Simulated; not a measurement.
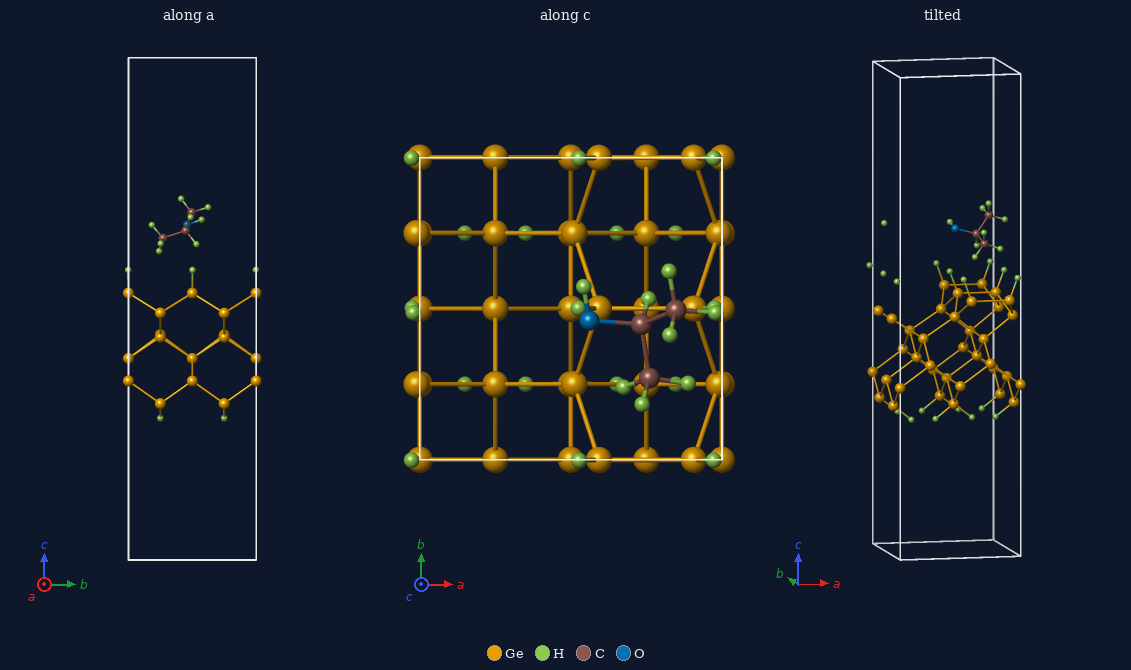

A ball-and-stick rendering, viewed along the a axis, along the c axis and slightly off an axis. The outline marks the simulation cell.

- The solid is Ge$_{24}$H$_{20}$C$_{3}$O.
- The cell has 48 atoms, namely 24 Ge, 20 H, 3 C, 1 O.

Starting structure: a structure based on an entry of the Crystallography Open Database, from which, or from its relaxed cell, a slab was cut and an adsorbate added. The atoms were relaxed in a fixed cell with DFT PBE+D3(BJ), scalar-relativistic, plane waves, PAW, but for twelve held in place.

The PBE+D3(BJ) relaxation behind this (48 atoms in its input) took 19 min of wall time on 8 threads of Intel Xeon Platinum 8488C (Sapphire Rapids), with a peak memory of 9.2 GiB. The host was shared, and the program was a development build.
